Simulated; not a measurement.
## Geometry relaxation, with input and output: CdAg (part 2 of 2)

The same run, continued: CdAg (Pm-3m, 2 atoms in the cell); DFT PBEsol, scalar-relativistic, plane waves, PAW, no spin polarisation; cutoff 420 eV, 12×12×12 k-mesh, Gaussian smearing of 0.1 eV. The structure derives from an entry of the Crystallography Open Database.

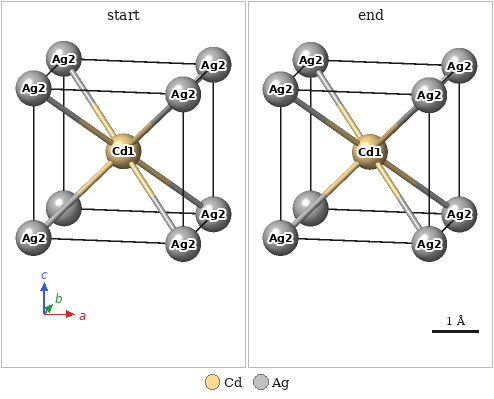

*Before (left) and after (right) the relaxation, at one scale (ball-and-stick view of the cell of the calculation, seen slightly off an axis).*

After 3 geometry steps the energy has fallen by 3.7 meV per cell of the calculation. All forces vanish by symmetry, so only the cell relaxes. The pressure goes from −1.67 to 0.01 GPa. The line search rejected the trial step at point 1 (counted from 0) and went back. The atoms keep their places relative to the cell (all moves are under 0.005 Å). The volume changes by −1.8 %, with a = b = c 3.330 → 3.310 Å (−0.6 %). Among the contacts that change: Cd1–Ag2 2.884 → 2.866 Å. The space group stays Pm-3m (No. 221). A last SCF at the same geometry on a re-selected plane-wave basis shifts the energy by +0.2 meV per cell of the calculation. (Atoms are counted from 1 in the order of the input.)

```
basis re-selected at this cell: Δ(F+E_penalty+E_count) = +2.086e-4 eV, ΔP = +0.005 GPa vs the last step (what re-selecting the basis moved, of the pressure what is left beyond the Pulay correction that the steps carried, after the strain that the cell walked since its last selection, with what the two solves' SCF thresholds leave and, on support functions, any second-order correction that the steps lacked; it is no measure of the basis error at this ecutwfc). This SCF's stress stands 7.89e-3 GPa from its target on what of the cell is left free (relax.cell.stress_tol is 5.00e-2 GPa) and its largest allowed force component is 4.73e-30 eV/Å (relax.f_tol is 5.00e-3 eV/Å): within both
SCF converged after 5 iterations
Free energy (F): -15706.466743 eV
Harris-Foulkes:  -15706.466743 eV  (|F-HF|=3.64e-12)
Internal energy: -15706.464098 eV  (E = F + TS)
E sigma→0 (E₀):  -15706.465421 eV
Entropy (-TS):   -0.002646 eV (-1.323 meV/atom)
Fermi energy:    17.003103 eV
--- Per-component energies (eV) ---
  E_band       = -593.542113
  E_kinetic    = 1032.363472
  E_local      = -4916.173790  (includes V_loc(G=0)·N_el)
  E_nonlocal   = 117.531711
  E_hartree    = 2288.805792
  E_xc         = -360.121708
  E_vxc        = -456.732258  (∫ρ·V_xc dr)
  E_paw        = -7846.763944  (= ΣΔE_a)
  E_vpaw       = -948.143029  (= ΣTr[D̂ρ^β])
  E_aug_tail   = 0.000295  (compensation charges beyond the density's cutoff)
  E_ewald      = -6022.770624
  E_core_change = 0.664699  (= ΣΔE_core)
  E_smearing   = -0.002646  (= −TS)
  E_closure    = 0.000000  (closes the sum)
  Σ components = -15706.466743   (vs F -15706.466743, Δ=0.00e0)
--- Forces (eV/Å), atoms counted from 1 ---
  atom   1  Cd     0.00000000     0.00000000     0.00000000
  atom   2  Ag     0.00000000     0.00000000     0.00000000
  max |Σ_I F_I| component: 9.47e-30 eV/Å
--- Stress (GPa, compression-positive) ---
        0.007885       0.000000       0.000000
        0.000000       0.007885       0.000000
        0.000000       0.000000       0.007885
  P = ⅓ Tr σ = 0.0079 GPa (0.079 kbar)
--- Band table (eV; the first three rows and the last of 84) ---
  k-point 0: bands = ["-85.7339", "-75.3821", "-46.8114", "-46.8114", "-46.8114", "-38.8740", "-38.8740", "-38.8740", "7.5968", "7.5968", "8.0629", "8.3473", "8.3473", "8.3473", "11.8171", "11.8171", "12.7354", "12.7354", "12.7354", "22.0459", "22.0459", "22.0459", "26.8630", "27.9662"]
  k-point 1: bands = ["-85.7339", "-75.3820", "-46.8120", "-46.8114", "-46.8114", "-38.8751", "-38.8740", "-38.8740", "7.6126", "7.6347", "8.1729", "8.3383", "8.3383", "8.3562", "11.8001", "11.8413", "12.6813", "12.6813", "12.7231", "21.2015", "22.2423", "22.2423", "27.1714", "27.9846"]
  k-point 2: bands = ["-85.7338", "-75.3819", "-46.8136", "-46.8112", "-46.8112", "-38.8781", "-38.8738", "-38.8738", "7.6565", "7.7328", "8.3139", "8.3139", "8.3807", "8.5058", "11.7527", "11.9092", "12.5396", "12.5396", "12.6891", "19.5360", "22.8093", "22.8093", "27.3223", "28.0413"]
  k-point 83: bands = ["-85.7329", "-75.3801", "-46.8188", "-46.8188", "-46.8188", "-38.8879", "-38.8879", "-38.8879", "7.8420", "7.8420", "7.8420", "8.7776", "8.7776", "11.1922", "11.1922", "11.1922", "13.0119", "13.0119", "19.4968", "21.2217", "21.2217", "21.2217", "21.3890", "21.3890"]
--- Relaxed structure (4 steps of the walk, 3 accepted, 1 SCFs on fresh bases) ---
  F+E_penalty+E_count = -15706.46674347 eV   max|allowed force component| = 4.733e-30 eV/Å   (the final SCF, on the basis selected at the relaxed cell)
  cell:  # Å, volume = 36.2562 Å³
    - [3.309743048042581, 6.419766481290786e-34, -6.419766481290786e-34]
    - [6.419766481290786e-34, 3.309743048042581, -3.209883240645393e-35]
    - [-7.703719777548943e-34, -3.209883240645393e-35, 3.309743048042581]
  atoms:
    - { symbol: Cd, position: [0.5, 0.5, 0.5] }
    - { symbol: Ag, position: [-3.0684087995100473e-47, 2.1917205710786054e-48, 1.0958602855393025e-47] }
```

Trajectory as extended XYZ (Å, eV, eV/Å), 5 frames, from step=1 to step=5:
```
2
Lattice="3.3300 0.0000 0.0000 0.0000 3.3300 0.0000 0.0000 0.0000 3.3300" Properties=species:S:1:pos:R:3:forces:R:3 step=1 energy=-15706.46321 pressure_GPa=-1.67
Cd    1.6650    1.6650    1.6650    0.0000   0.0000   0.0000
Ag    0.0000    0.0000    0.0000    0.0000   0.0000   0.0000
2
Lattice="3.2900 0.0000 0.0000 0.0000 3.2900 0.0000 0.0000 0.0000 3.2900" Properties=species:S:1:pos:R:3:forces:R:3 step=2 energy=-15706.46355 pressure_GPa=1.82 accepted=F
Cd    1.6450    1.6450    1.6450    0.0000   0.0000   0.0000
Ag    0.0000    0.0000    0.0000    0.0000   0.0000   0.0000
2
Lattice="3.3106 0.0000 0.0000 0.0000 3.3106 0.0000 0.0000 0.0000 3.3106" Properties=species:S:1:pos:R:3:forces:R:3 step=3 energy=-15706.46694 pressure_GPa=-0.07
Cd    1.6553    1.6553    1.6553    0.0000   0.0000   0.0000
Ag    0.0000    0.0000    0.0000    0.0000   0.0000   0.0000
2
Lattice="3.3097 0.0000 0.0000 0.0000 3.3097 0.0000 0.0000 0.0000 3.3097" Properties=species:S:1:pos:R:3:forces:R:3 step=4 energy=-15706.46695 pressure_GPa=0.00
Cd    1.6549    1.6549    1.6549    0.0000   0.0000   0.0000
Ag    0.0000    0.0000    0.0000    0.0000   0.0000   0.0000
2
Lattice="3.3097 0.0000 0.0000 0.0000 3.3097 0.0000 0.0000 0.0000 3.3097" Properties=species:S:1:pos:R:3:forces:R:3 step=5 energy=-15706.46674 pressure_GPa=0.01
Cd    1.6549    1.6549    1.6549    0.0000   0.0000   0.0000
Ag    0.0000    0.0000    0.0000    0.0000   0.0000   0.0000
```

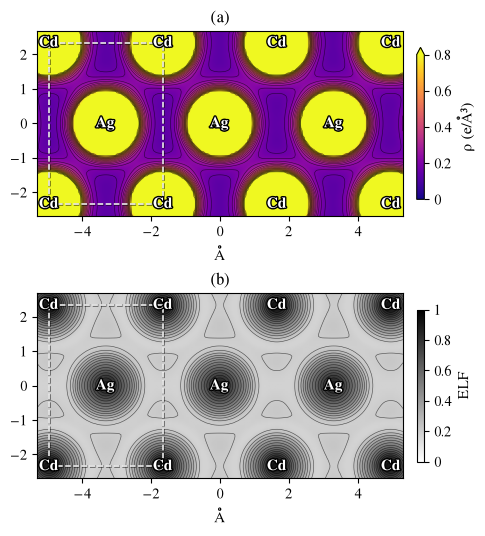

*(a) valence electron density; (b) electron localisation function on the (101) plane of the conventional cell.*

Atoms in the plane: Cd and Ag. Cd–Ag (2.87 Å): the density is about 0.23 e/Å³ at the midpoint; the ELF is about 0.20 at the midpoint (no localised pair between them). Away from the nuclei the density in this plane falls to 0.13 e/Å³ at its lowest. The strong features right at Cd and Ag lie inside the PAW spheres (semicore, d or f shells) and say nothing about bonding. In a PAW calculation such maps are meaningful between the atoms, not at the nuclei.

This output came from the following input.

Input:
```yaml
crystal:
  lattice:
    - [3.33, 0.0, 0.0]
    - [0.0, 3.33, 0.0]
    - [0.0, 0.0, 3.33]
  atoms:
    - { symbol: Cd, position: [0.5, 0.5, 0.5] }
    - { symbol: Ag, position: [0.0, 0.0, 0.0] }
basis:
  ecutwfc: 420
kpoints:
  mp_grid: { grid: [12, 12, 12] }
hamiltonian:
  xc: pbesol
scf:
  occupations: { method: gaussian, width: 0.1 }
output:
  forces: true
  stress: true
  eigenvalues: true
  write_density: true
  write_potential: true
  elf: true
  volumetric_format: npy
relax:
  adjacent_minimum: "off"
  f_tol: 0.005
  max_steps: 80
  cell: { stress_tol: 0.05 }
```

Launched with:
```bash
dft run input.yaml --threads 1 --pin off --max-ram 3072MiB --backend cpu --events-out ev --progress --plain --runs-dir out
```

Results in brief:

| quantity | value |
| --- | --- |
| outcome | converged |
| space group (tolerance 0.01 Å) | Pm-3m (221) |
| electrons treated | 39 |
| free energy | −15706.4667 eV |
| Fermi energy | 17.003 eV |
| gap on the k-point mesh | none (metallic) |
| pressure | 0.01 GPa |
| final volume | 36.26 Å³ |
| largest force (length of the vector) at the end | under 0.001 eV/Å |
| final cell | a = 3.310 Å, b = 3.310 Å, c = 3.310 Å, α = 90.00°, β = 90.00°, γ = 90.00° |
| hardware | 1 thread of Arm Neoverse V2, 24 GiB of memory available, shared host |
| wall time | 16 s |
| peak memory | 0.36 GiB |
